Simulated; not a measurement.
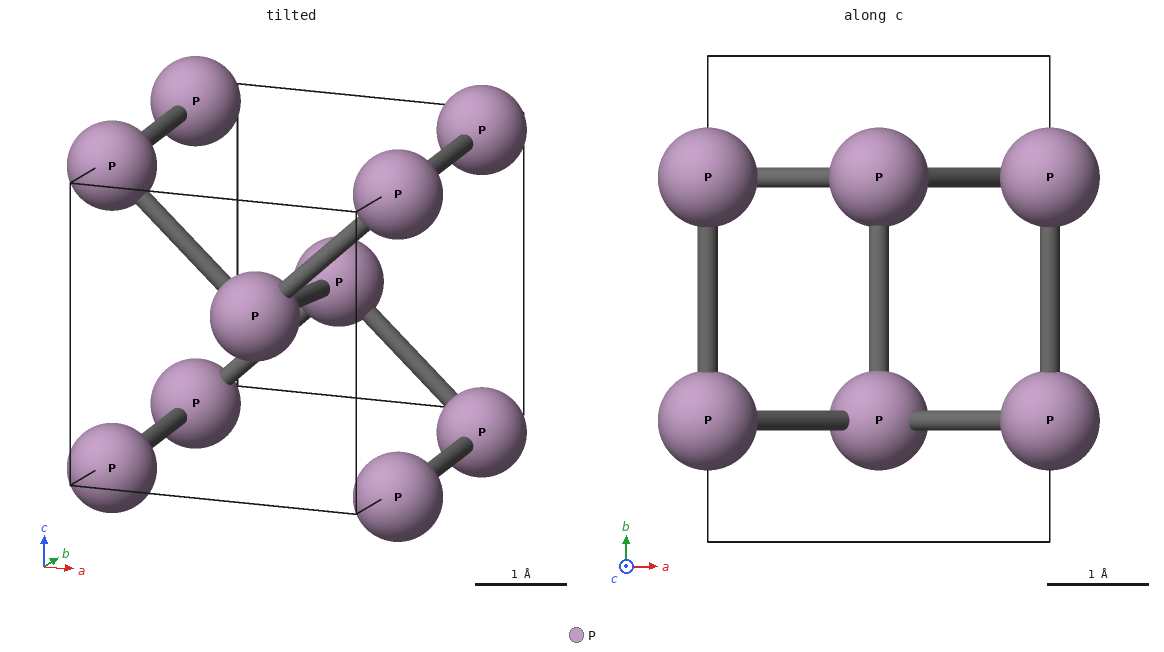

We look at a ball-and-stick model of the crystal slightly off an axis and along the c axis. The lines enclose the conventional unit cell; boundary atoms appear with their images.

P, space group Imma (No. 74), a = 3.413 Å, b = 4.848 Å, c = 3.440 Å, α = 90.00°, β = 90.00°, γ = 90.00°. The structure was taken from a structure listed in the Materials Project. Earlier steps of the study may have refined or changed the cell and positions. It was run through an electronic-structure code as a DFT input.

This one geometry was computed with an electronic-structure code (DFT, plane waves, PAW) at three levels of theory: PBEsol, r2SCAN and PBE+D3(BJ).

> Which level gives the highest pressure at this volume, and what does that say about its equilibrium volume?

Highest: r2SCAN (4.2 GPa), which points to the largest equilibrium volume. Lowest, with the smallest volume: PBE+D3(BJ) (0.0 GPa). Levels within 0.5 GPa of each other can't be told apart.

> How does the band gap change with the level of theory?

All levels give a metal.

> Collect the results in a table.

| level | cutoff (eV) | k-mesh of the run's cell | gap (eV) | pressure (GPa) |
| --- | --- | --- | --- | --- |
| PBEsol | 420 | 18×18×18 | metal | 1.9 |
| r2SCAN | 500 | 18×18×18 | metal | 4.2 |
| PBE+D3(BJ) | 420 | 18×18×18 | metal | 0.0 |

Gaps are taken on the k-mesh, the band path or extra points of each run.

Wall-clock times with 2 atoms in the input: PBEsol single point, 40 s on one thread of Intel Xeon Platinum 8488C (Sapphire Rapids); r2SCAN single point, 66 s on one thread of Intel Xeon Platinum 8488C (Sapphire Rapids); PBE+D3(BJ) single point, 93 s on one thread of Intel Xeon Platinum 8259CL (Skylake/Cascade Lake). The times give a sense of scale, and aren't a controlled comparison. The hosts were shared, and the program was a development build.
